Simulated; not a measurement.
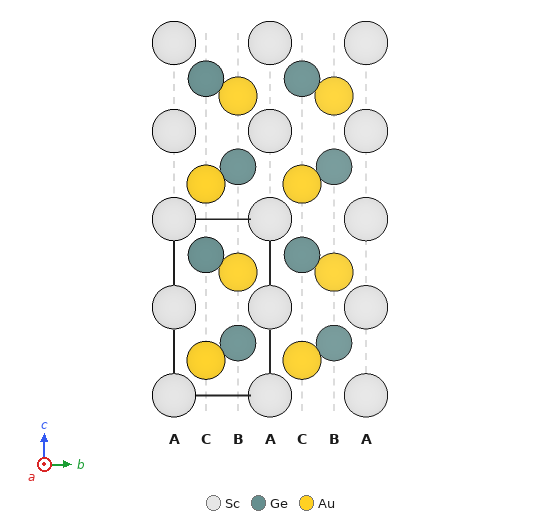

Projection along an edge of the hexagonal mesh, stacking direction c upwards. The dashed lines mark the three columns A (0, 0), B (1/3, 2/3) and C (2/3, 1/3). The sequence starts with the first layer at or above the cell's origin.

System ScGeAu (space group P6_3mc, No. 186); source of the atomic positions: a calculation's input that goes back to an entry of the Crystallography Open Database (an earlier step may have relaxed or displaced it).

Q: List the layers of one repeat.

A: Sc(A) – Au(C) – Ge(B) – Sc(A) – Au(B) – Ge(C) (six layers in 6.85 Å).

Q: How are the Ge layers alone stacked?

A: Ge layers alone: BC, the hexagonal close-packed type.

Q: Which positions between or in the Ge layers do the other atoms fill?

A: Sc: two octahedral sites; Au: two tetrahedral sites (per hexagonal cell).

Cost: the PBEsol single point behind this (6 atoms in its input) took 24 s of wall time on one thread (processor not recorded). The program was a development build.
